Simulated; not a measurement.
**Run report: AlAs, geometry relaxation (part 2 of 4)**

The same run, continued: AlAs (slab, 20 atoms in the cell); DFT PBEsol, scalar-relativistic, plane waves, PAW, no spin polarisation; cutoff 420 eV, 7×3×1 k-mesh, Gaussian smearing of 0.05 eV. The structure derives from an entry of the Crystallography Open Database. It belongs to a series of runs on one base structure; here: (2 1 1) slab, atoms relaxed.

Geometry of the input (Å; fractional positions):
```
4.0125  0.0000  0.0000
0.0000  9.8287  0.0000
0.0000  0.0000  25.4249
Al 0.5000  0.6667  0.2950
As 0.5000  0.4167  0.2950
Al 0.0000  0.3333  0.3405
As 0.0000  0.0833  0.3405
Al 0.5000  0.0000  0.3861
As 0.5000  0.7500  0.3861
Al 0.0000  0.6667  0.4317
As 0.0000  0.4167  0.4317
Al 0.5000  0.3333  0.4772
As 0.5000  0.0833  0.4772
Al 0.0000  0.0000  0.5228
As 0.0000  0.7500  0.5228
Al 0.5000  0.6667  0.5683
As 0.5000  0.4167  0.5683
Al 0.0000  0.3333  0.6139
As 0.0000  0.0833  0.6139
Al 0.5000  0.0000  0.6595
As 0.5000  0.7500  0.6595
Al 0.0000  0.6667  0.7050
As 0.0000  0.4167  0.7050
```

## Output, continued
```
relax step  14: F+E_penalty+E_count = -53378.57418115 eV  Δ(F+E_penalty+E_count) = +1.977e-5 eV  max|allowed force component| = 8.579e-2 eV/Å  Δτ_max = 0.0419 Å  (7 SCF iters, dr2 threshold 2.71e-6 eV, rejected (line search))
SCF 15 converged in 9 iterations: F = -53378.574203 eV  dr2 = 1.97e-8
relax step  15: F+E_penalty+E_count = -53378.57420321 eV  Δ(F+E_penalty+E_count) = -2.297e-6 eV  max|allowed force component| = 8.806e-2 eV/Å  Δτ_max = 0.0000 Å  (9 SCF iters, accepted)
SCF 16 converged in 7 iterations: F = -53378.574194 eV  dr2 = 6.27e-7
relax step  16: F+E_penalty+E_count = -53378.57419378 eV  Δ(F+E_penalty+E_count) = +9.437e-6 eV  max|allowed force component| = 8.593e-2 eV/Å  Δτ_max = 0.0419 Å  (7 SCF iters, dr2 threshold 2.72e-6 eV, rejected (line search))
SCF 17 converged in 9 iterations: F = -53378.578009 eV  dr2 = 1.09e-8
relax step  17: F+E_penalty+E_count = -53378.57800852 eV  Δ(F+E_penalty+E_count) = -3.805e-3 eV  max|allowed force component| = 5.844e-2 eV/Å  Δτ_max = 0.0209 Å  (9 SCF iters, accepted)
SCF 18 converged in 6 iterations: F = -53378.578826 eV  dr2 = 2.54e-7
relax step  18: F+E_penalty+E_count = -53378.57882596 eV  Δ(F+E_penalty+E_count) = -8.174e-4 eV  max|allowed force component| = 1.340e-2 eV/Å  Δτ_max = 0.0113 Å  (6 SCF iters, dr2 threshold 1.50e-6 eV, accepted)
iter 1 solved again at ethr=1.49e-10 eV; its pass at ethr=3.10e-3 eV (dr2=2.69e-7 eV) is discarded
SCF iter   1: F=—  HF=-53378.578872 eV  |F-HF|=—  |Δ(HF+E_count)|=         —  Δρ=3.16e-6  dr2=2.70e-7  ethr=1.49e-10  p=0.157 e·Å  D=2.83e-2 V/Å  ΔV_dip=-0.72 eV  dr2_dipole=6.21e-8  V_vac-E_F(+/−)=4.25/4.97 eV  ⟨swp⟩=1.0  Hψ=2096  notcnv=0
efield: sawtooth ramp at fractional position 0.9800 (handed on by an earlier solve), width 0.0400; the density the first Hamiltonian is built on has a dipole p = 0.157 e·Å; the dipole correction subtracts the counter field D = 2.83e-2 V/Å, which shifts the + side's vacuum level by -0.72 eV against the − side's; the planar-averaged density in the ramp window peaks in size at 1.9e-7 e/Å³
preconditioner: auto → LDOS  [insulator: Δε(μ)=0.086 eV  Ē_g=7.842 eV  σ=0.050 eV  W_gap=0.77  n_scr=152 (ndim 8)  ℏωp=10.5 eV  f_vac=0.510  D(μ)=3.08/eV (n_scr^D=12)  ε∞_Penn≈2.8  β→1.0]
SCF iter   2: F=—  HF=-53378.578826 eV  |F-HF|=—  |Δ(HF+E_count)|=   4.54e-5  Δρ=2.61e-6  dr2=4.37e-7  ethr=1.49e-10  p=0.157 e·Å  D=2.83e-2 V/Å  ΔV_dip=-0.72 eV  dr2_dipole=1.16e-8  V_vac-E_F(+/−)=4.25/4.97 eV  ⟨swp⟩=2.8  Hψ=1148  notcnv=0
SCF iter   3: F=-53378.578826 eV  HF=-53378.578826 eV  |F-HF|=8.06e-8  |Δ(HF+E_count)|=   5.79e-8  Δρ=1.30e-6  dr2=9.34e-8  ethr=5.56e-11  p=0.157 e·Å  D=2.83e-2 V/Å  ΔV_dip=-0.72 eV  dr2_dipole=1.22e-8  V_vac-E_F(+/−)=4.25/4.97 eV  ⟨swp⟩=8.8  Hψ=5634  notcnv=0
SCF 19 converged in 3 iterations: F = -53378.578826 eV  dr2 = 9.34e-8
relax step  19: F+E_penalty+E_count = -53378.57882609 eV  Δ(F+E_penalty+E_count) = -1.317e-7 eV  max|allowed force component| = 1.339e-2 eV/Å  Δτ_max = 0.0000 Å  (3 SCF iters, accepted)
```

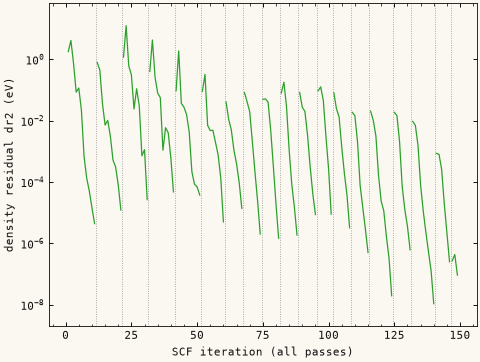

Fig. 1: Convergence of the self-consistent field: density residual dr2 against the SCF iteration. The dotted lines part the SCF passes of the relaxation: geometry steps, rejected trials and re-solves on a re-selected basis. The 19 passes take 3 to 11 iterations each, 149 in all.

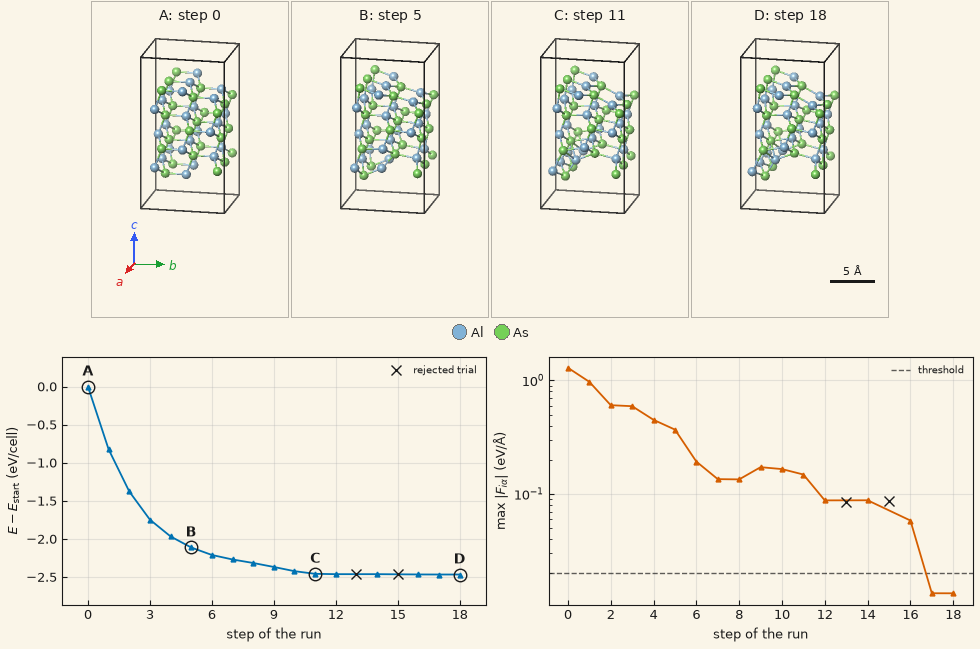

Fig. 2: Frames of the relaxation (ball-and-stick view of the 2 × 1 repeat of the cell, with the vacuum cut short (origin shifted), seen slightly off an axis) above the curves, on which the letters mark them (the first geometry is step 0 here and step 1 in the log).

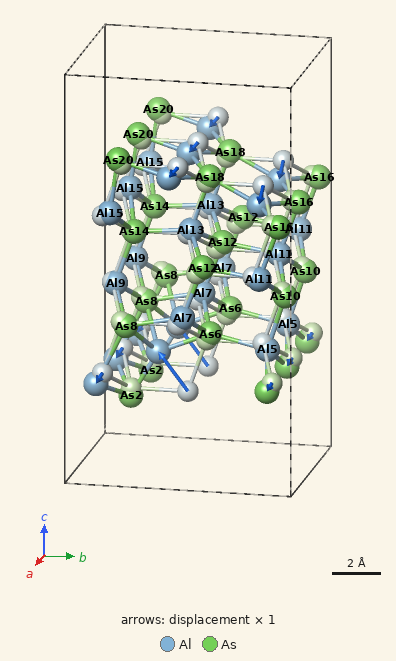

Fig. 3: Start (faint) and end (solid) with the displacements as blue arrows, at true length (ball-and-stick view of the 2 × 1 repeat of the cell, with the vacuum cut short (origin shifted), seen slightly off an axis). The largest move is that of Al1, 2.11 Å. By element the largest moves are Al 2.11 Å, As 0.44 Å. The cell stays as it was. Among the contacts that change: Al1–As8 4.705 → 2.762 Å, Al3–As8 2.457 → 2.936 Å, Al19–As20 2.457 → 2.302 Å, Al1–As2 2.457 → 2.335 Å. New near contacts form: Al1–As8 (4.71 → 2.76 Å). Among the angles that change: Al1–As6–Al5 109.5° → 145.3°, As2–Al1–As6 109.5° → 142.9°, Al13–As18–Al17 109.5° → 81.3°. After 18 geometry steps the energy has fallen by 2.466 eV per cell of the calculation. The largest force component goes from 1.3 to 0.013 eV/Å. The line search rejected the trial steps at points 13, 15 (counted from 0) and went back. (Atoms are counted from 1 in the order of the input.)

```
WARN: The output density's exchange-correlation potential varies sharply where the density is thin. Do not read a vacuum level from v_tot or v_xc, or from such a field of the output density. On a cell that repeats whose density bears no net charge and no dipole along the vacuum's axis use v_es (v_loc + v_h of the components); under efield.dipole_correction with no amplitude use v_es + v_field, which holds any external_charges[].barrier, or the levels of the report's work_function block, which leave it out; under a non-zero efield.amplitude the vacuum is tilted and has no level; on a cell that repeats and bears such a dipole with no correction it is tilted too, and efield.dipole_correction with no amplitude gives each side of its ramp a level where efield: is served; in a cell that repeats whose density bears a net charge (total_charge, or a fill off its count) it is curved and has none; of a slab under crystal.periodic whose density bears no net charge use v_es, which has a level on each side, short of where the two are joined; of another it falls or rises all the way out and has none; of a slab beside external_charges read slab_vacuum_level instead, which it has where they leave it neutral. The grid or the basis barely resolves most such structure, and the values can differ between equally converged runs; as a rule a tighter scf.convergence.dr2_threshold does not remove it. Where the density itself ripples (under the LDA too) a higher basis.ecutwfc lessens it. The files hold the spikes' plane waves up to the density's cutoff. Files: v_tot_of_output_density and the like, and their columns of v_z.tsv (output.write_potential); v_xc_of_output_density and the like, and their columns of v_comp_z.tsv (output.write_potential_components). Measured: with its Gaussian average of σ = 0.25 Å subtracted twice, the exchange-correlation potential is over 0.1 eV at 501 of the grid points where the equally averaged density (valence and model cores) is under 1e-3 e/Å³, and 0.304 eV at the most among them, at an averaged density of 4.4e-4 e/Å³. The input density's (outcome.potential() and, of a run that writes arrays, v_tot and v_xc) is over 0.1 eV, so measured, at 503 points of its own thin density, 0.305 eV at the most. See output.write_potential in the manual, Limitations
SCF converged after 3 iterations
Free energy (F): -53378.578826 eV
Harris-Foulkes:  -53378.578826 eV  (|F-HF|=8.06e-8)
Internal energy: -53378.574974 eV  (E = F + TS)
E sigma→0 (E₀):  -53378.576900 eV
Entropy (-TS):   -0.003852 eV (-0.193 meV/atom)
Fermi energy:    0.771645 eV
Dipole field:    D = 0.028268 V/Å  (p = 0.156643 e·Å, saw-weighted, corrected)
Work function:   Φ+ = 4.2530 eV   Φ− = 4.9717 eV
Levels:          The Fermi level and band energies are counted from a zero that moves with the ramp; work functions are not
--- Per-component energies (eV) ---
  E_band       = -3840.237171
  E_kinetic    = 1254.217800
  E_local      = -112157.224754  (includes V_loc(G=0)·N_el)
  E_nonlocal   = -6578.132117
  E_hartree    = 56221.428740
  E_xc         = -1173.508814
  E_vxc        = -1074.485175  (∫ρ·V_xc dr)
  E_paw        = -22478.248070  (= ΣΔE_a)
  E_vpaw       = 2272.523811  (= ΣTr[D̂ρ^β])
  E_aug_tail   = 0.000054  (compensation charges beyond the density's cutoff)
  E_efield     = 0.002214  (sawtooth field / dipole correction)
  E_vefield    = 0.042346  (∫n·V_field dr)
  E_ewald      = 31523.034296
  E_core_change = 9.855677  (= ΣΔE_core)
  E_smearing   = -0.003852  (= −TS)
  E_closure    = 0.000000  (closes the sum)
  Σ components = -53378.578826   (vs F -53378.578826, Δ=0.00e0)
--- Forces (eV/Å), atoms counted from 1 ---
  atom   1  Al     0.00000000     0.00298615    -0.00754867
  atom   2  As     0.00000000     0.00295334     0.01233557
  atom   3  Al     0.00000000    -0.00112835    -0.00580017
  atom   4  As     0.00000000     0.00119898    -0.00159162
  atom   5  Al     0.00000000    -0.00122585     0.00157699
  atom   6  As     0.00000000    -0.00908656    -0.00056439
  atom   7  Al     0.00000000     0.00158568    -0.00368123
  atom   8  As     0.00000000     0.00648799     0.00590165
  atom   9  Al     0.00000000    -0.00233706    -0.00299996
  atom  10  As     0.00000000     0.00101236     0.00137812
  atom  11  Al     0.00000000    -0.00599108    -0.00220861
  atom  12  As     0.00000000     0.00518564     0.00039143
  atom  13  Al     0.00000000     0.00271919     0.00643391
  atom  14  As     0.00000000     0.00213627     0.00112672
  atom  15  Al     0.00000000     0.00373150     0.00276211
  atom  16  As     0.00000000    -0.00442358    -0.00379990
  atom  17  Al     0.00000000    -0.00479404     0.00734417
  atom  18  As     0.00000000    -0.00835001    -0.01338040
  atom  19  Al     0.00000000     0.01088802     0.00740613
  atom  20  As     0.00000000    -0.00356900    -0.00497631
  max |Σ_I F_I| component: 1.06e-4 eV/Å
--- Band table (eV; the first three rows and the last of 8) ---
  k-point 0: bands = ["-35.1703", "-35.1607", "-35.1586", "-35.1444", "-35.1374", "-35.0983", "-35.0901", "-35.0826", "-35.0755", "-35.0679", "-35.0617", "-35.0610", "-35.0576", "-35.0529", "-35.0422", "-34.8727", "-34.8715", "-34.8681", "-34.8606", "-34.8570", "-34.8012", "-34.8001", "-34.7876", "-34.7789", "-34.7749", "-34.7675", "-34.7633", "-34.7486", "-34.7452", "-34.7436", "-34.6086", "-34.5920", "-34.5764", "-34.5700", "-34.5585", "-34.1085", "-34.0962", "-34.0827", "-34.0699", "-34.0666", "-34.0414", "-34.0389", "-34.0375", "-34.0254", "-34.0142", "-33.7851", "-33.7722", "-33.7593", "-33.7531", "-33.7472", "-12.1945", "-11.8225", "-11.3625", "-11.1196", "-10.9884", "-10.8157", "-10.5840", "-10.3165", "-9.7580", "-9.6928", "-5.6138", "-5.4952", "-5.3646", "-4.8944", "-4.8537", "-4.5919", "-4.1186", "-3.8706", "-3.2172", "-2.7575", "-2.6341", "-2.5952", "-2.3776", "-2.2866", "-2.0706", "-1.7724", "-1.7253", "-1.4717", "-1.3711", "-1.2660", "-1.1610", "-1.0663", "-0.8929", "-0.8733", "-0.7695", "-0.6887", "-0.5569", "-0.2625", "-0.2144", "0.6318", "0.8328", "1.2995", "1.3951", "1.6589", "1.9560", "2.3310", "2.3649", "2.5884", "2.7762", "2.8642", "3.0952", "3.4495", "3.5046", "3.6876", "3.7648", "3.9808", "4.0837", "4.1570", "4.3391", "4.4649"]
  k-point 1: bands = ["-35.1703", "-35.1607", "-35.1586", "-35.1444", "-35.1374", "-35.0983", "-35.0901", "-35.0826", "-35.0755", "-35.0679", "-35.0617", "-35.0610", "-35.0576", "-35.0529", "-35.0422", "-34.8727", "-34.8715", "-34.8681", "-34.8606", "-34.8570", "-34.8012", "-34.8001", "-34.7876", "-34.7789", "-34.7749", "-34.7675", "-34.7633", "-34.7486", "-34.7452", "-34.7436", "-34.6086", "-34.5920", "-34.5764", "-34.5700", "-34.5585", "-34.1085", "-34.0962", "-34.0827", "-34.0699", "-34.0666", "-34.0414", "-34.0389", "-34.0375", "-34.0254", "-34.0142", "-33.7851", "-33.7722", "-33.7593", "-33.7531", "-33.7472", "-12.0984", "-11.8483", "-11.5566", "-11.2347", "-10.9311", "-10.6985", "-10.5271", "-10.2592", "-9.7522", "-9.6770", "-5.9529", "-5.7847", "-5.3235", "-5.0720", "-4.6515", "-4.2651", "-3.8691", "-3.4730", "-3.0879", "-2.9529", "-2.8273", "-2.5066", "-2.3203", "-2.2132", "-2.0696", "-1.9132", "-1.6656", "-1.6386", "-1.5992", "-1.3102", "-1.2369", "-1.0396", "-1.0072", "-0.9169", "-0.8057", "-0.6408", "-0.4705", "-0.2334", "-0.1897", "0.8105", "0.9571", "1.3124", "1.4697", "1.8108", "1.9612", "2.1876", "2.3415", "2.4302", "2.6660", "2.9051", "3.0861", "3.2556", "3.3940", "3.4616", "3.6072", "3.7723", "4.0346", "4.1526", "4.3363", "4.5002"]
  k-point 2: bands = ["-35.1702", "-35.1608", "-35.1586", "-35.1442", "-35.1375", "-35.0984", "-35.0898", "-35.0823", "-35.0755", "-35.0680", "-35.0617", "-35.0611", "-35.0576", "-35.0529", "-35.0422", "-34.8724", "-34.8716", "-34.8681", "-34.8607", "-34.8569", "-34.8011", "-34.8001", "-34.7877", "-34.7790", "-34.7747", "-34.7674", "-34.7633", "-34.7486", "-34.7450", "-34.7437", "-34.6084", "-34.5920", "-34.5764", "-34.5701", "-34.5584", "-34.1085", "-34.0962", "-34.0825", "-34.0699", "-34.0667", "-34.0412", "-34.0389", "-34.0375", "-34.0255", "-34.0141", "-33.7849", "-33.7722", "-33.7593", "-33.7531", "-33.7471", "-12.0635", "-11.6979", "-11.2656", "-11.0217", "-10.8944", "-10.7361", "-10.5146", "-10.2122", "-9.6857", "-9.6593", "-5.5227", "-5.4464", "-5.3237", "-4.9024", "-4.8570", "-4.6176", "-4.1998", "-3.8563", "-3.5033", "-3.3110", "-3.1224", "-2.8051", "-2.7702", "-2.6170", "-2.4052", "-2.1748", "-2.1573", "-2.0380", "-1.7066", "-1.6050", "-1.5630", "-1.4592", "-1.2064", "-1.1963", "-0.8862", "-0.7264", "-0.5815", "-0.4191", "-0.2318", "0.7251", "0.9972", "1.7131", "2.0861", "2.2465", "2.4897", "2.6049", "2.7902", "2.8939", "3.0651", "3.2679", "3.4011", "3.5950", "3.6870", "3.8551", "3.9098", "4.0056", "4.0526", "4.2188", "4.3805", "4.4301"]
```

The PBEsol relaxation behind this (20 atoms in its input) took 8.1 min (wall time) on 2 threads of AMD EPYC 9R45 (Zen 5), with a peak memory of 2 GiB. Launch command: `dft run input.yaml --threads 2 --pin off --max-ram 5120MiB --backend cpu --events-out ev --progress --plain --runs-dir out`. The host was shared, so the time is rough. The program was a development build.
